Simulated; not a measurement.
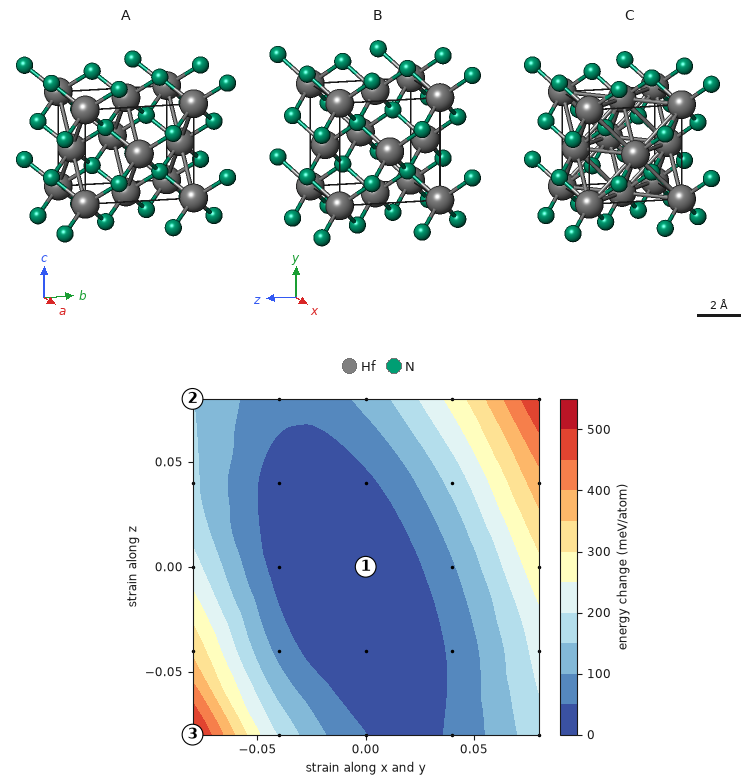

Solid HfN (F-43m): the cell is strained equally along x and y and separately along z, with the atoms kept at their fractional coordinates. x, y and z are the Cartesian axes of the input. The map is interpolated between the computed points (dots). The frames are shuffled; each belongs to one numbered point. Style: ball-and-stick. Shown: the conventional cell (4 times the calculation's cell), slightly off an axis. Lengths and directions refer to the drawn axes.

The calculation used DFT PBEsol, scalar-relativistic, plane waves, PAW. Settings: plane-wave cutoff 420 eV; k-point mesh 16 × 16 × 16; occupations gaussian; smearing width 0.15 eV; no spin polarisation. Energies (free energies at the smearing named) are counted from the cell as listed in its source, which wasn't relaxed.

Which frame belongs to which numbered point?

Answer. Point 1 is frame B, at (0.000, 0.000) and 0 meV/atom; 2 is frame A, at (−0.080, 0.080) and 151 meV/atom; 3 is frame C, at (−0.080, −0.080) and 527 meV/atom. In pairs of (strain along x and y; strain along z): the lowest computed point lies at (0.000, 0.000) (0 meV/atom), the highest at (−0.080, −0.080) (527 meV/atom). The valley is tilted: raising the in-plane strain is made harder by raising the strain along z (cross term 0.56 of the geometric mean of the two curvatures). Over the ranges scanned the energy rises more along the first axis, the in-plane strain. The pressure runs from −30.8 GPa at (0.080, 0.080) to 71.1 GPa at (−0.080, −0.080).

Run times: 24 of the runs behind this (PBEsol single point; inputs of 2 atoms) took 5.9 to 23 s of wall time each (median 17 s), on one thread of Intel Xeon at 2.7 GHz. Launch command: `dft run input.yaml --threads 1 --pin off --max-ram 2560MiB --backend cpu --events-out ev --progress --plain --runs-dir out`. The hosts were shared with other jobs. The program was a development build.
